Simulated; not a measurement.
Read the following structure.

```
Si O
1.0
     4.77540    0.00000    0.00000
     0.00000    8.73031    0.00000
     0.00000    0.00000    7.96877
Si O
8 16
Direct
  0.11737 0.33732 0.56313
  0.38263 0.16268 0.06313
  0.61737 0.16268 0.43687
  0.88263 0.33732 0.93687
  0.61737 0.83732 0.56313
  0.88263 0.66268 0.06313
  0.11737 0.66268 0.43687
  0.38263 0.83732 0.93687
  0.87045 0.28399 0.43847
  0.62955 0.21601 0.93847
  0.23498 0.50000 0.50000
  0.12955 0.28399 0.06153
  0.50000 0.14926 0.25000
  0.26502 0.00000 0.00000
  0.37045 0.21601 0.56153
  0.00000 0.35074 0.75000
  0.37045 0.78399 0.43847
  0.12955 0.71601 0.93847
  0.73498 0.00000 0.50000
  0.62955 0.78399 0.06153
  0.00000 0.64926 0.25000
  0.76502 0.50000 0.00000
  0.87045 0.71601 0.56153
  0.50000 0.85074 0.75000
```

Interpret the file: composition, symmetry and coordination.

Composition: SiO2. The symmetry is that of C222_1 (No. 20), on a base-centred orthorhombic lattice. Content of the cell: 8 Si, 16 O (Z = 8). The polyhedra are SiO4 tetrahedra; they share corners. Si is linked to four O in a tetrahedral arrangement at 1.60 to 1.61 Å. O bonds to two Si at 1.60 to 1.61 Å. The bonds build a three-dimensional framework.

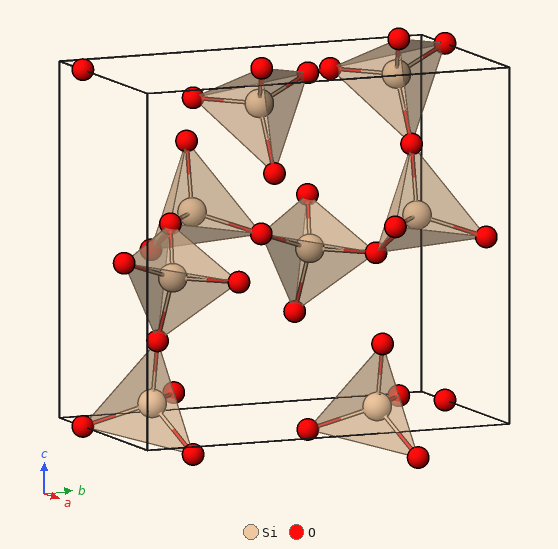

This polyhedral model is shown slightly off an axis. The edges of the conventional unit cell are marked. Some atoms of the next cells are drawn as well.

It derives from a structure listed in the Materials Project. Earlier steps of the study, as a rule a relaxation of our own, may have changed the cell and positions, so they can lie some per cent off the listed ones. The program was used for an electronic-structure calculation on it.

Timing: the run behind this (12 atoms in its input, 3 SCF iterations) needed 2.2 min on 2 threads of Intel Xeon at 2.5 GHz (Skylake/Cascade Lake), with a peak memory of 0.59 GiB. The command was `dft run input.yaml --threads 2 --pin off --max-ram 5120MiB --backend cpu --events-out ev --progress --plain --runs-dir out`. The host was shared, so the time is rough. The program was a development build.
